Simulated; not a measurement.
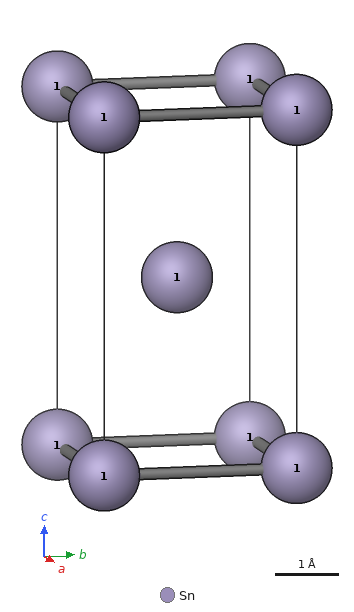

The starting point is a symmetric starting cell of Sn. A ball-and-stick model of the conventional cell (2 times the calculation's cell), seen slightly off an axis. Lengths and directions refer to the drawn axes.

Method: DFT PBE, scalar-relativistic, plane waves, PAW. Set-up: plane-wave cutoff 420 eV; k-point mesh 18 × 18 × 18; occupations gaussian; smearing width 0.1 eV; no spin polarisation.

Change: The cell is strained by +4.6 % along c and −1.4 % across it (volume +1.7 %), the atoms keeping their fractional coordinates. No relaxation follows. The starting cell wasn't computed here and needn't be at equilibrium, so the pressure needn't be due to the change alone.

The input:
```yaml
crystal:
  lattice:
    - [-1.5685272225, 1.5685272225, 3.0498573695]
    - [1.5685272225, -1.5685272225, 3.0498573695]
    - [1.5685272225, 1.5685272225, -3.0498573695]
  atoms:
    - { symbol: Sn, position: [0.0, 0.0, 0.0] }
basis:
  ecutwfc: 420
kpoints:
  mp_grid: { grid: [18, 18, 18] }
hamiltonian:
  xc: pbe
scf:
  occupations: { method: gaussian, width: 0.1 }
output:
  forces: true
  stress: true
  eigenvalues: true
```

Question: Predict the response.

Answer: Among the bonded contacts that change: Sn–Sn 3.182 → 3.137 Å. The space group stays I4/mmm (No. 139). The pressure is −1.7 GPa (not all of it need come from the change, since the unchanged cell can be under pressure at this level too). The principal stresses (compression positive) are −4.1 GPa along c and −0.6 GPa across it. All forces vanish by symmetry.

Drawn alike, the variant:

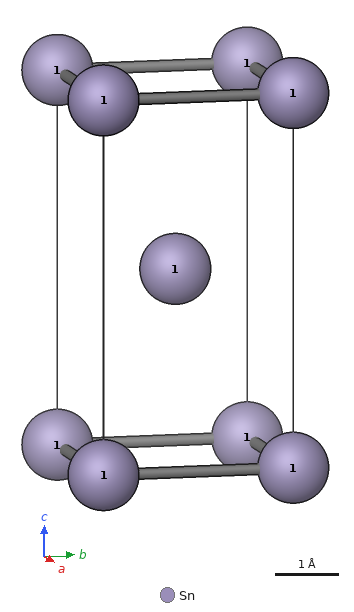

Cost: the PBE single point behind this needed 8.1 s of wall time on one thread (processor not recorded). The program was a development build.
